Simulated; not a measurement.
Al2O3

Input file:

```
crystal:
  lattice:
    - [0.0, 0.0, -2.9745878627]
    - [-4.5925858775, 0.0, 0.0]
    - [-0.3825624036, 9.5731209242, 0.0]
  atoms:
    - { symbol: Al, position: [0.5, 0.5239377336, 0.7464999354] }
    - { symbol: Al, position: [0.5, 0.4068399664, 0.0845000646] }
    - { symbol: Al, position: [0.0, 0.0374323228, 0.5845000646] }
    - { symbol: Al, position: [0.0, 0.8933453772, 0.2464999354] }
    - { symbol: O, position: [0.5, 0.2152837013, 0.6381862106] }
    - { symbol: O, position: [0.0, 0.96538885, 0.4155] }
    - { symbol: O, position: [0.0, 0.2200444761, 0.1381862106] }
    - { symbol: O, position: [0.0, 0.7107332239, 0.6928137894] }
    - { symbol: O, position: [0.5, 0.7154939987, 0.1928137894] }
    - { symbol: O, position: [0.5, 0.42373885, 0.9155] }
basis:
  ecutwfc: 420
kpoints:
  mp_grid: { grid: [8, 5, 3] }
hamiltonian:
  xc: lda
scf:
  occupations: { method: gaussian, width: 0.05 }
output:
  forces: true
  stress: true
  eigenvalues: true
  write_density: true
  write_potential: true
  elf: true
  volumetric_format: npy
```

Run with:

```sh
dft run input.yaml --threads 2 --pin off --max-ram 5120MiB --backend cpu --events-out ev --progress --plain --runs-dir out
```

Below, planes, directions and counts refer to the conventional cell (a = 4.59 Å, b = 2.97 Å, c = 9.58 Å, α = 90.00°, β = 92.29°, γ = 90.00°).

Space group Pm; a cell that goes back to a database of computed crystals (as listed there, or changed since), not necessarily the ambient phase; not relaxed (largest force 1.8 eV/Å).

These are results of an electronic-structure code, DFT LDA, scalar-relativistic, plane waves, PAW, not measurements.

Question: Predict the valence pseudo-density and electron localisation function between the atoms.

Answer: Al–O (1.62 Å): ρ is about 1 e/Å³ halfway; the ELF peaks at about 0.85 in the valence shell of O, 0.7 Å from its nucleus, and is about 0.80 at the midpoint.
Al–O (1.67 Å): the density is about 0.93 e/Å³ at the midpoint; the ELF peaks at about 0.85 in the valence shell of O, 0.7 Å from its nucleus, and is about 0.80 at the midpoint.

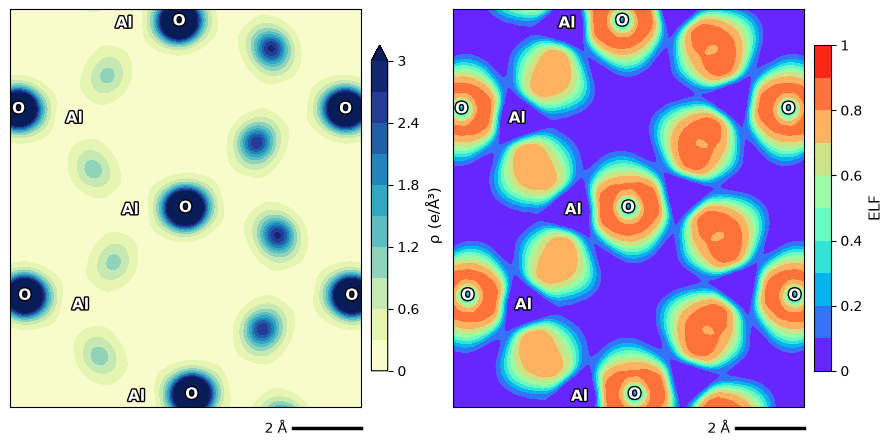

Computed valence pseudo-density and electron localisation function on the (110) plane of the conventional cell, in this order. Atoms just off the plane (Al, 0.3 Å away and O, 0.5 Å away) can leave unmarked features too.

Core electrons are frozen (PAW), and the valence fields are smoothed inside the atomic spheres.

Cost: the LDA single point behind this (10 atoms in its input) took 6.4 s on 2 threads of Intel Xeon Platinum 8488C (Sapphire Rapids), with a peak memory of 0.47 GiB. The host was shared, so the time is rough. The program was a development build.
